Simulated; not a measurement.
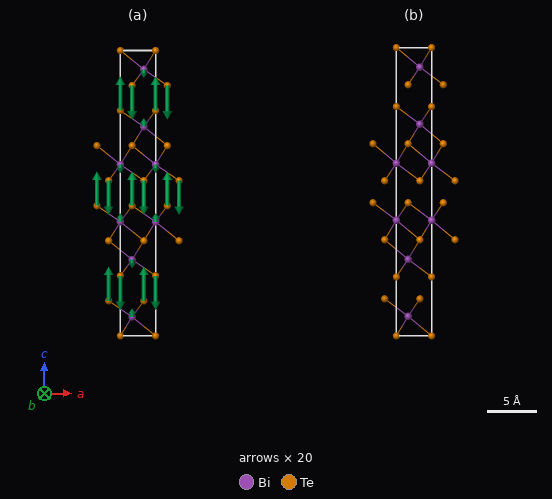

The structure of solid Bi₂Te₃ (set up in R-3m) before (left) and after (right) a relaxation, at one scale. The green arrows give the displacements (the part carried along by the change of the cell is left out), magnified 20 times.

The picture is a ball-and-stick view of the conventional cell (3 times the calculation's cell), seen along the b axis. Lengths and directions refer to the drawn axes.

Case: relaxed at 8 GPa.

Level of theory: DFT r2SCAN, scalar-relativistic, plane waves, PAW. (plane-wave cutoff 500 eV; k-point mesh 12 × 12 × 12; occupations gaussian; smearing width 0.02 eV; target pressure 8 GPa; no spin polarisation; cell and atoms relaxed; force threshold 0.008 eV/Å; at most 50 steps)

What changed between the two?

Answer. The run was cut off at its time limit before the relaxation converged, so the last structure is only a point on the way. The energy falls by 56.1 meV per cell of the calculation in 0 accepted moves (1 points after the start). With the target pressure of 8 GPa, the enthalpy E + pV changes by +11.4 meV per cell of the calculation. The largest force component goes from 0.62 to 0.64 eV/Å. Pressure: 9.00 GPa at the start and 5.89 GPa at the end. The line search rejected the trial step at point 1 of the run, counted from 0. The largest moves relative to the cell, 0.18 Å, are those of Te atoms. Largest moves by element: Te 0.18 Å, Bi 0.04 Å. Cell: a = b 4.226 → 4.223 Å (−0.1 %), c 29.659 → 29.961 Å (+1.0 %). Volume +0.9 %. Near-neighbour distances that change, for instance: Bi–Te 2.958 → 3.045 Å, Bi–Te 3.133 → 3.173 Å. Among the angles between lasting bonds that change: Bi–Te–Bi 91.2° → 87.8°, Te–Bi–Te 91.2° → 87.8°, Te–Bi–Te 91.9° → 94.3°. The space group stays R-3m (No. 166). Cost: 13 min on 1 thread of Arm Neoverse N1, on a shared host, peak memory 1.5 GiB.
